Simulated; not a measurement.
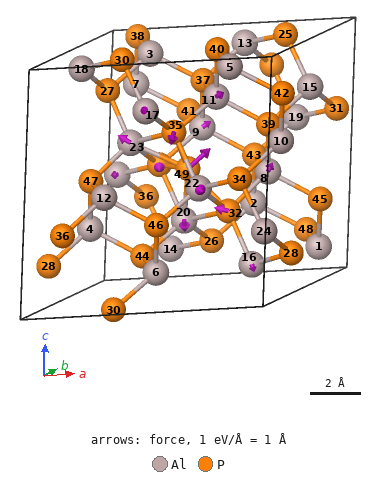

Starting geometry of a defect cell of composition Al24P25 (cell charge +2) with the computed forces as purple arrows. A ball-and-stick model of the cell of the calculation (origin shifted), seen slightly off an axis.

Case: P interstitial, charge +2, atoms relaxed at the host's cell.

Method: DFT PBE, scalar-relativistic, plane waves, PAW. (plane-wave cutoff 420 eV; k-point mesh 2 × 2 × 2; occupations gaussian; smearing width 0.01 eV; mesh shifted by (0.5, 0.5, 0.5); collinear spin; atoms relaxed in a fixed cell; force threshold 0.025 eV/Å; at most 45 steps)

> What follows when this structure is relaxed?

It isn't relaxed: the largest force vector, on a P atom, is 1.30 eV/Å. The final displacements follow the starting forces only in part (cosine between the two patterns 0.80). After 4 geometry steps the energy has fallen by 0.408 eV per cell of the calculation. The largest force component goes from 1.3 to 0.009 eV/Å. A P atom moves most: 0.46 Å along [1 1 1]. By element the largest moves are P 0.46 Å, Al 0.04 Å. The cell doesn't change. Near-neighbour distances that change, for instance: Al–P 3.245 → 2.940 Å, Al–P 2.527 → 2.776 Å, Al–P 2.414 → 2.506 Å, Al–P 2.381 → 2.448 Å. Bond angles that change, for instance: Al–P–P 156.4° → 134.8°, Al–P–P 159.4° → 173.9°, Al–P–Al 106.3° → 95.5°. The run took 9.7 min on 4 threads of AMD EPYC 7571, on a shared host, peak memory 3 GiB.

Limits of the set-up: the cell is charged, on a uniform background, and energies carry no finite-size correction.
